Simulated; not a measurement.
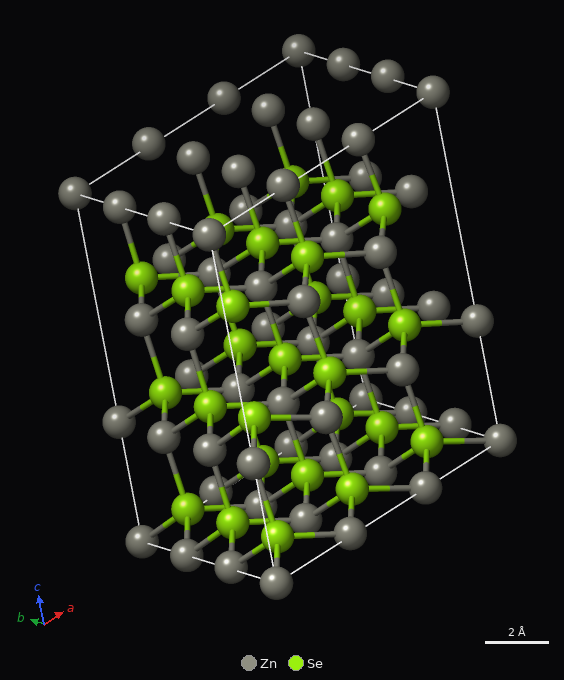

This ball-and-stick model is shown slightly off an axis. The wireframe shows the simulation cell.

The cell is given by a = 12.159 Å, b = 12.159 Å, c = 12.159 Å, α = 60.00°, β = 60.00°, γ = 60.00°.

A stick is drawn for Se–Zn up to 3.13 Å (cut-off distances).

The composition is Zn$_{26}$Se$_{27}$.

What does the coordination shell of Zn look like?

Answer. Four Se in a tetrahedral arrangement at about 2.4 to 2.5 Å.

What is the topology of the bonding, in broad terms?

Answer. The bonds build a three-dimensional framework.

Starting structure: a structure listed in the Materials Project, repeated into a supercell with a point defect put in. The atoms were relaxed in a fixed cell with DFT PBE, scalar-relativistic, plane waves, PAW.

The PBE relaxation behind this (53 atoms in its input) needed 11 min (wall time) on 8 threads of Intel Xeon Platinum 8259CL (Skylake/Cascade Lake), with a peak memory of 16 GiB. The host was shared, so the time is rough. The program was a development build.
